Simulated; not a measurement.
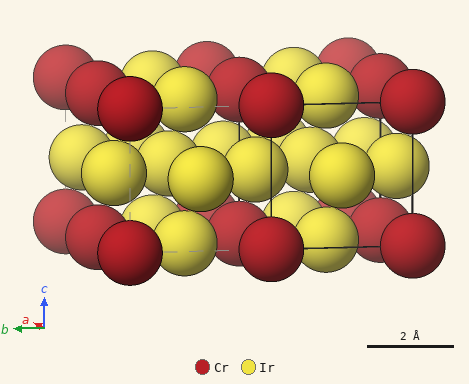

Shown here is a spheres-only view of the crystal, taken from a general direction. The structure is repeated 2×2×1 times; solid lines mark one conventional unit cell. Cell: a = 3.387 Å, b = 3.387 Å, c = 3.387 Å, α = 90.00°, β = 90.00°, γ = 90.00°.

- The material is CrIr3.
- Space group Pm-3m (No. 221), lattice primitive cubic.
- Its structure type: Cu₃Au (L1₂) type.
- One cell contains 1 Cr, 3 Ir, 4 atoms in all.
- The neighbours of Cr are twelve Ir in a cuboctahedral arrangement at about 2.4 Å. Each Ir has eight Ir and four Cr in a cuboctahedral arrangement (about 2.4 Å to Ir, 2.4 Å to Cr).

It goes back to a structure listed in the Materials Project. The cell was then strained or its atoms displaced on purpose. A calculation with the program used it as input.

At this level of theory the run's own cell isn't at rest (compressed, at 267 GPa), so its distances can differ from those at equilibrium, the more so the softer the solid.

Time and hardware: the run behind this (4 atoms in its input) took 33 s of wall time on 2 threads of Intel Xeon Platinum 8488C (Sapphire Rapids), with a peak memory of 1.5 GiB. The host was shared with other jobs. The program was a development build.
